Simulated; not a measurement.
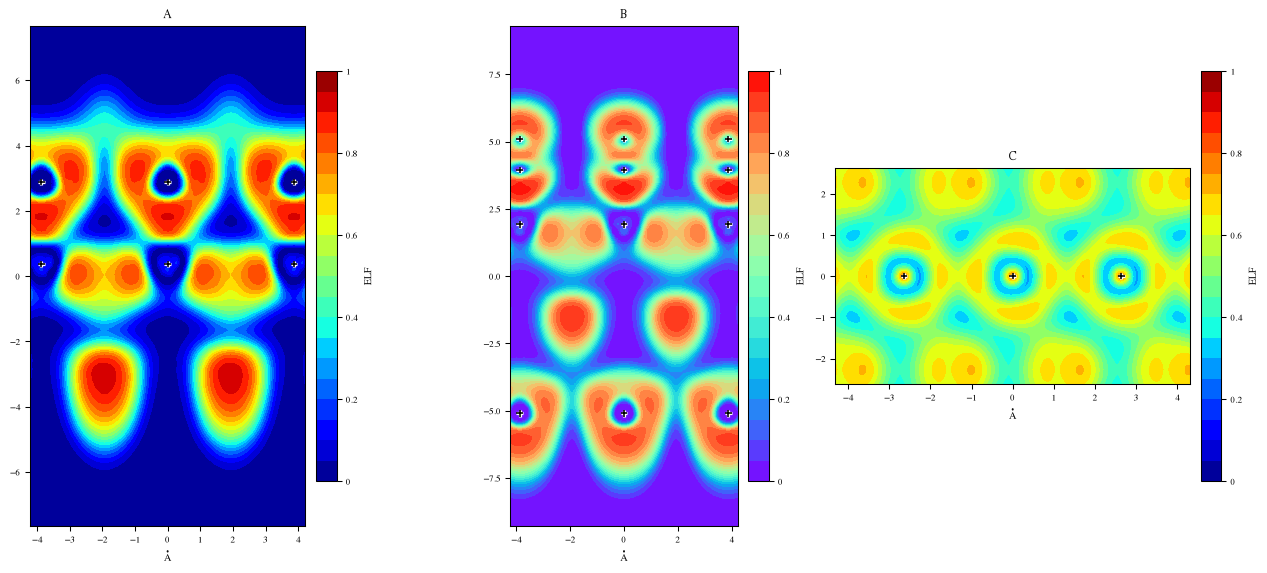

The ELF of 3 systems, each on a plane through atoms (crosses mark nuclei in the plane).

Level of theory: DFT r2SCAN, scalar-relativistic, plane waves, PAW.

System 1: Si, the (001) plane of the conventional cell. Space group P2₁/m; a cell that goes back to a database of computed crystals (as listed there, or changed since), not necessarily the ambient phase.

```xyz
2
Lattice="-2.6392 0.0000 0.0000 0.0000 0.0000 4.5532 1.3196 2.2856 0.0000" Properties=species:S:1:pos:R:3 pbc="T T T"
Si   -0.0650    1.5237    1.1383
Si   -1.2546    0.7619    3.4149
```

System 2: Al₃P₃CO (slab), the (010) plane of the calculation cell, a cut from vacuum to vacuum. Relaxed with some atoms or directions held in place (force components of up to 0.9 eV/Å remain).

```yaml
crystal:
  lattice:
    - [3.87390, 0.00000, 0.00000]
    - [-1.93695, 3.35490, 0.00000]
    - [0.00000, 0.00000, 27.26681]
  atoms:
    - { symbol: P, position: [0.00000, 0.00000, 0.31173] }
    - { symbol: Al, position: [0.33333, 0.66667, 0.34074] }
    - { symbol: P, position: [0.33333, 0.66667, 0.42774] }
    - { symbol: Al, position: [0.66667, 0.33333, 0.45360] }
    - { symbol: P, position: [0.66667, 0.33333, 0.54416] }
    - { symbol: Al, position: [0.00000, 0.00000, 0.56916] }
    - { symbol: C, position: [0.00000, 0.00000, 0.64337] }
    - { symbol: O, position: [0.00000, 0.00000, 0.68540] }
```

System 3: AlP (slab), the (100) plane of the calculation cell, a cut from vacuum to vacuum. Relaxed with some atoms or directions held in place (force components of up to 1.2 eV/Å remain).

```
CELL_PARAMETERS angstrom
3.87390 0.00000 0.00000
-1.93695 3.35490 0.00000
0.00000 0.00000 24.11681
ATOMIC_POSITIONS crystal
P 0.00000 0.00000 0.35245
Al 0.33333 0.66667 0.38524
P 0.33333 0.66667 0.48361
Al 0.66667 0.33333 0.51184
P 0.66667 0.33333 0.61581
Al 0.00000 0.00000 0.63979
```

Q: Which map belongs to which system?

A: Panel A is system 3, AlP: the plane holds Al and P. Al–P (2.51 Å): the ELF peaks at about 0.90 between the atoms. Panel B is system 2, Al₃P₃CO: the plane holds P, Al, C and O. C–O (1.15 Å): the ELF peaks at about 0.85 between the atoms. Panel C is system 1, Si: the plane holds Si. Si–Si (2.64 Å): the ELF peaks at about 0.70 between the atoms.

Wall times: r2SCAN single point (2 atoms), 13 s on 2 threads of AMD EPYC 9R45 (Zen 5); r2SCAN relaxation (2 runs, 6 to 8 atoms), 16 to 59 s each on 2 to 4 threads of Intel Xeon 6975P-C (Granite Rapids). Launch command of the longest: `dft run input.yaml --threads 2 --pin off --max-ram 5120MiB --backend cpu --events-out ev --progress --plain --runs-dir out`. Each time covers all that its run computed. The hosts were shared, and the program was a development build.
